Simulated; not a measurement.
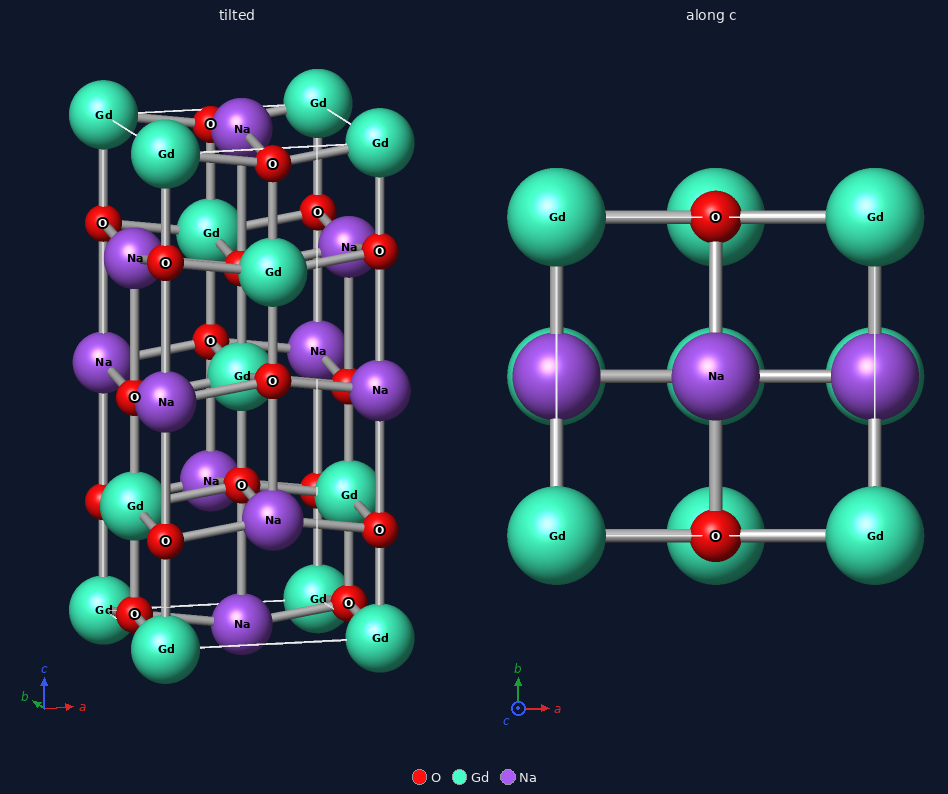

An orthographic ball-and-stick view of the structure, slightly off an axis and along the c axis. The parallelepiped is the conventional unit cell. Cell: a = 4.71 Å, b = 4.71 Å, c = 10.62 Å, α = 90.00°, β = 90.00°, γ = 90.00°.

The geometry is that of a structure as deposited in the Crystallography Open Database, scaled to 102.9 % of the listed volume, without relaxation. It went into a calculation with the program.

> Summary of the structure:

The material is NaGdO2. Space group I4_1/amd (No. 141), lattice body-centred tetragonal. Cell content 4 Na, 4 Gd, 8 O; Z = 4. Counting contacts within bonding distance, the coordination numbers are Na 6, Gd 6 and O 6.

All computed values are from DFT, PAW plane waves, PBE+U. Settings: E_cut = 420 eV, k-points about 0.38 Å⁻¹ apart, Fermi-Dirac smearing of 0.1 eV, U_eff = 2.60 eV on Gd f, collinear spins.

> Which atoms carry magnetic moments in this run, and how do they order?

The state reached is antiferromagnetic. Sizes: Gd 6.8 μB; net moment 0.0 μB in the run's cell of 8 atoms.

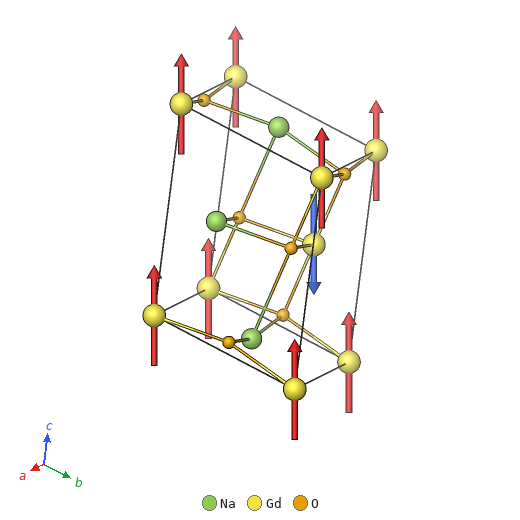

Site moments above 0.25 μB as arrows, small induced ones on non-metal atoms left out (red along the largest or up, blue against, purple across). The run's cell of 8 atoms is drawn in a reduced setting, so axes and origin can differ from the first picture.

> How large a gap does the method give, if there is one?

An insulator at this level, with a gap of 3.68 eV on the k-mesh.

> Give the Bader charge of each element.

Na +0.84 e; Gd +2.02 e; O -1.43 e.

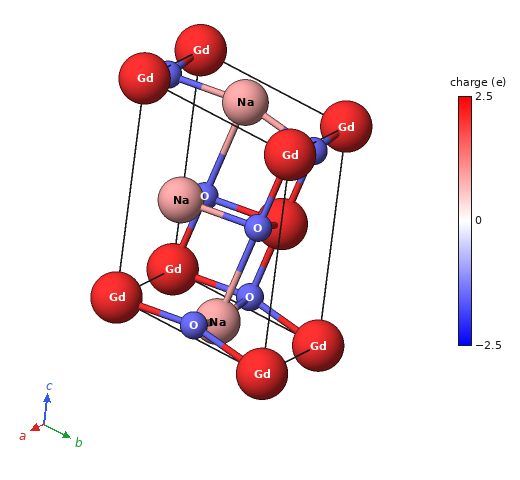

The atoms coloured by those charges. The run's cell of 8 atoms is drawn in a reduced setting, so axes and origin can differ from the first picture.

> Can this geometry be taken as optimised?

No. The largest force is 0.09 eV/Å, on O. The pressure is -0.8 GPa. The stress isn't hydrostatic: its largest component is 1.4 GPa in size.

The run behind this (8 atoms in its input) needed 4.7 min of wall time on one thread (processor not recorded). The program was a development build.
